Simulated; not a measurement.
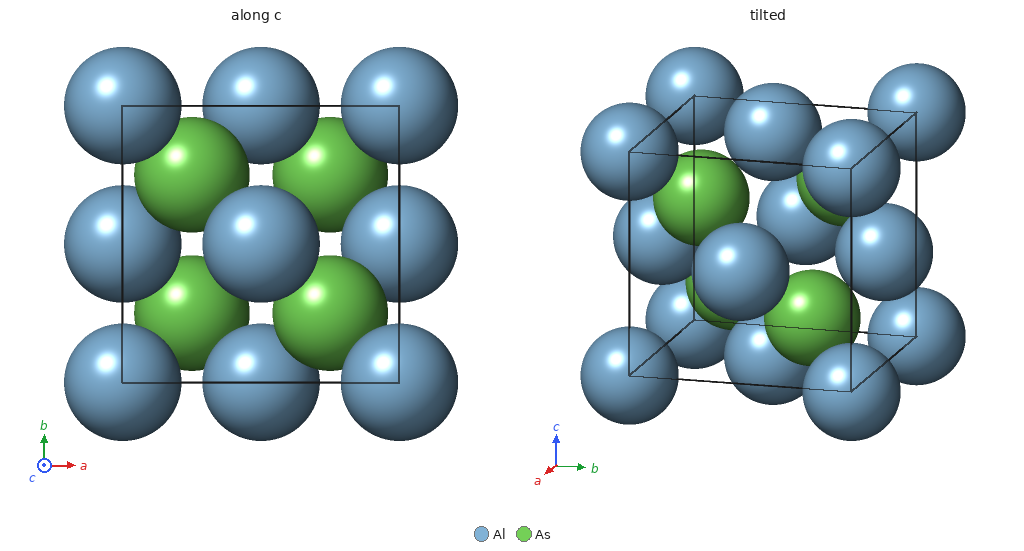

The crystal in a space-filling representation, seen along the c axis and slightly off an axis. Atoms at the boundary of the conventional unit cell (the box) are drawn once for each face, edge or corner they touch.

AlAs, space group F-43m (No. 216), a = 5.70 Å, b = 5.70 Å, c = 5.70 Å, α = 90.00°, β = 90.00°, γ = 90.00°.

All computed values are from DFT PBEsol, scalar-relativistic, plane waves, PAW. Settings: cutoff 420 eV, k-points about 0.24 Å⁻¹ apart, no spin polarisation.

### Metal or not?

A semiconductor at this level, with a gap of 1.37 eV on the k-mesh (the true edges may lie between mesh points, so the gap can be somewhat smaller).

The cell started as a structure as deposited in the Crystallography Open Database. It was relaxed with DFT PBEsol, scalar-relativistic, plane waves, PAW under a constraint or pressure on the cell, so some stress remains.

Time and hardware: the PBEsol cell relaxation behind this (2 atoms in its input) took 9.3 s of wall time on one thread of Arm Neoverse V1, with a peak memory of 0.3 GiB. The host was shared, and the program was a development build.
